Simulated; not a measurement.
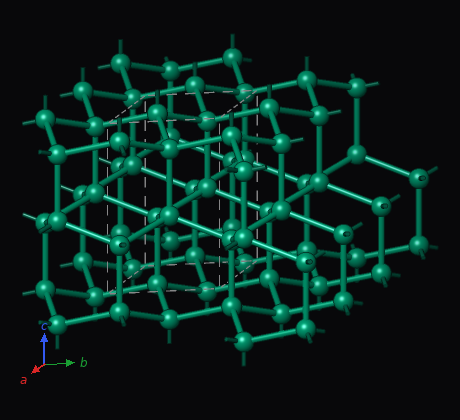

The net above was derived from one of the structures below (computed or model cells, partly hypothetical) by pruning terminal atoms and folding two-connected atoms into edges (only the bonds listed count; of a layer or chain structure one layer or chain is shown).

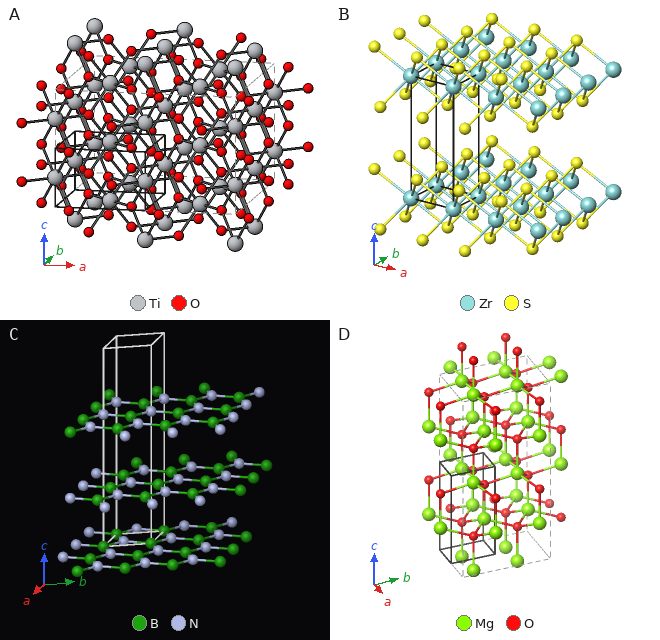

A: TiO2 (bonds: O–Ti below 2.3 Å)
B: ZrS₂ (bonds: S–Zr below 2.9 Å)
C: BN (bonds: B–N below 1.6 Å)
D: MgO (bonds: Mg–O below 2.3 Å)
All are geometries used in or obtained from electronic-structure calculations.

Which structure gives this net?

D, MgO: a uninodal 4-connected, three-periodic net; Mg and O are 4-connected nodes. It is the lon net, known from lonsdaleite, wurtzite and tridymite. The others give a binodal (3,6)-connected, three-periodic net (A), a binodal (3,6)-connected, two-periodic (layers) net (B) and a uninodal 3-connected, two-periodic (layers) net (C).

Timing: 4 timed runs behind this (inputs of 2 to 6 atoms) took 1.4 to 90 s of wall time each, on 1 to 4 threads of various AMD EPYC, Arm Neoverse and Intel Xeon processors. The hosts were shared with other jobs. The program was a development build.
